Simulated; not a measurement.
Structure data:

```
Si Ge
1.0
     5.76569    0.00000    0.00000
     0.00000    5.76569    0.00000
     0.00000    0.00000    5.76569
Si Ge
4 4
Direct
  0.00000 0.00000 0.00000
  0.00000 0.50000 0.50000
  0.50000 0.00000 0.50000
  0.50000 0.50000 0.00000
  0.25000 0.25000 0.25000
  0.25000 0.75000 0.75000
  0.75000 0.25000 0.75000
  0.75000 0.75000 0.25000
```

**Summarise the structure in words.**

Formula: SiGe. It is face-centred cubic, space group F-43m (No. 216). Among the common structure types it is zinc blende (sphalerite type). Counting shared atoms by their share gives 4 Si, 4 Ge, or 8 atoms. Si is surrounded by four Ge in a tetrahedral arrangement at 2.50 Å. About every Ge there are four Si in a tetrahedral arrangement at 2.50 Å. The bonds build a three-dimensional framework.

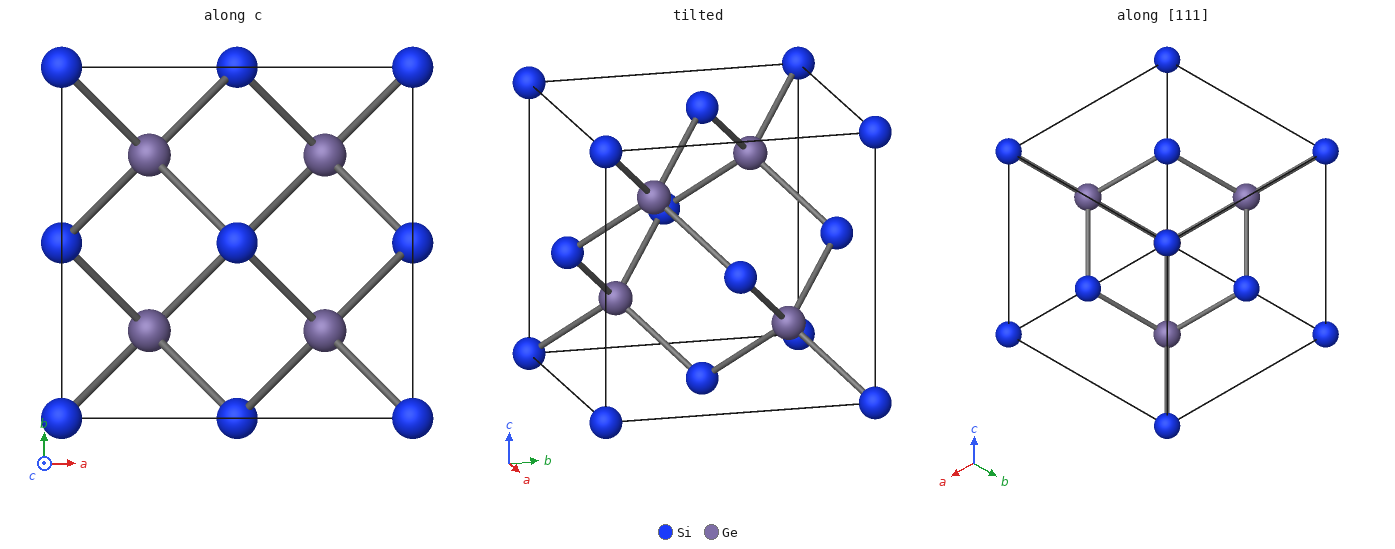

The crystal in a ball-and-stick representation, seen along the c axis, slightly off an axis and along [111]. Atoms at the boundary of the conventional unit cell (the box) are drawn once for each face, edge or corner they touch.

The structure was taken from a structure listed in the Materials Project. The cell was then strained or its atoms displaced on purpose. It was run through an electronic-structure code as a DFT input.

At this level of theory the cell isn't at rest (stretched, at -5 GPa), so its distances can differ from those at equilibrium, the more so the softer the solid.

Run time: the PBE single point behind this (2 atoms in its input) needed 6.2 s of wall time on one thread (processor not recorded). Launch command: `dft run input.yaml --threads 1 --pin off --max-ram 1331MiB --backend cpu --events-out ev --progress --plain --runs-dir out`. The program was a development build.
